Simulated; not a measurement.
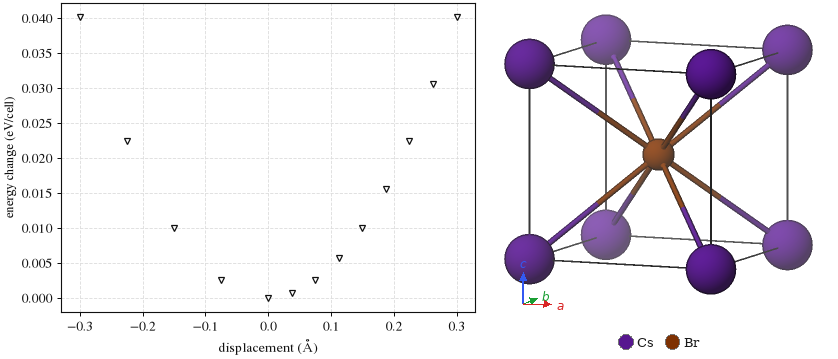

Caption: Energy change against displacement for CsBr, space group Pm-3m (No. 221). The cell is drawn beside the plot.

The points at displacement −0.225, −0.075, 0.15 and 0.3 follow from computed ones by symmetry.

The energy rises on both sides of the starting structure, which is therefore the lowest of these points. The energy change is 0.0401 eV/cell at displacement −0.3000 Å and 0.0401 eV/cell at 0.3000 Å; the lowest computed point is at displacement 0.0000 Å (0.0000 eV/cell). The harmonic force constant k (E = k x²/2 near the start) is 0.879 eV/Å².

Method: all atoms of one element of a crystal moved along a line, all else fixed, by plane-wave density functional theory with PAW datasets, free energies less that of the undisturbed cell; scalar-relativistic. Level: PBE, no spin polarisation.

wave cutoff 420 eV; k mesh 6×6×6; occupations Gaussian; smearing width 0.05 eV; k shift (0, 0, 0) (mesh steps); start as given; moved element Br; direction (0, 0, 1) (Cartesian unit vector).

Starting cell:
```xyz
2
Lattice="4.2860 0.0000 0.0000 0.0000 4.2860 0.0000 0.0000 0.0000 4.2860" Properties=species:S:1:pos:R:3 pbc="T T T"
Cs    0.0000    0.0000    0.0000
Br    2.1430    2.1430    2.1430
```

Limits of the calculation: reference crystal is not relaxed.

Run times: 9 of the runs behind this (PBE single point; inputs of 2 atoms) needed 2 to 5.3 s of wall time each (median 3.9 s), on one thread of Arm Neoverse V1. Launch command: `dft run input.yaml --threads 1 --pin off --max-ram 2560MiB --backend cpu --events-out ev --progress --plain --runs-dir out`. The hosts were shared with other jobs. The program was a development build.
